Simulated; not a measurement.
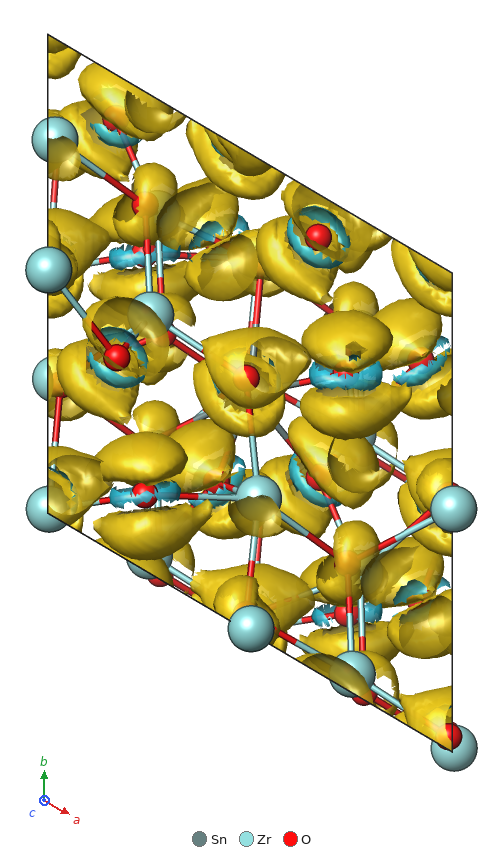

Figure. Sn on a zirconium site in ZrO2 (48-site supercell, charge +1 at the neutral defect's positions). Change of density from the neutral defect, for each electron removed, positive where density is lost: yellow surfaces at +0.003 and cyan ones at −0.003 1/Å³, in the supercell (defect at the centre) seen along the c axis (the regions close to the nuclei are left out). Cores are masked to 0.9 Å (Sn), 1.0 Å (Zr) and 0.6 Å (O).

Host space group Pca2_1; k mesh 2×2×2, Gaussian smearing of 0.05 eV; spin-polarised; the charge is compensated by a uniform background, with no correction for the cell's size. Periodic copies of the defect are only 8.9 Å apart, so its states may overlap. The defect started at one place with small seeded moments; other sites and spin states weren't tried.

Method: DFT PBE, scalar-relativistic, plane waves, PAW.

Core electrons are frozen (PAW), so the fields are smoothed inside the atomic spheres.

**Where does the charge come from or go?**

The map is the change of the whole density, so it holds the host's screening as well as the carrier: under 10 % of it stands above the even share that like atoms far from the site hold, and about 20 % lies on the eight atoms within 2.4 Å of the site, out of 48.
Shares are sums over atomic cells sized by the Bader volumes.
Semilocal functionals spread out holes in oxides and halides, where they can trap themselves on one or two anions.
The moment goes from 0.0 to 0.1 μB; a value that isn't whole means levels partly filled under the smearing.
The charged cell has no gap at its Fermi level and the moment changes by less than the charge: the charge is exchanged largely with partly filled bands or levels, so in this small cell it isn't a clean charge state of the defect, whatever the isolated defect does.

Run times: 3.5 min (charged defect), 8.5 s (perfect supercell) and 2.5 min (neutral defect), on 4 threads of Intel(R) Xeon(R) Platinum 8488C (Sapphire Rapids), on a shared host.
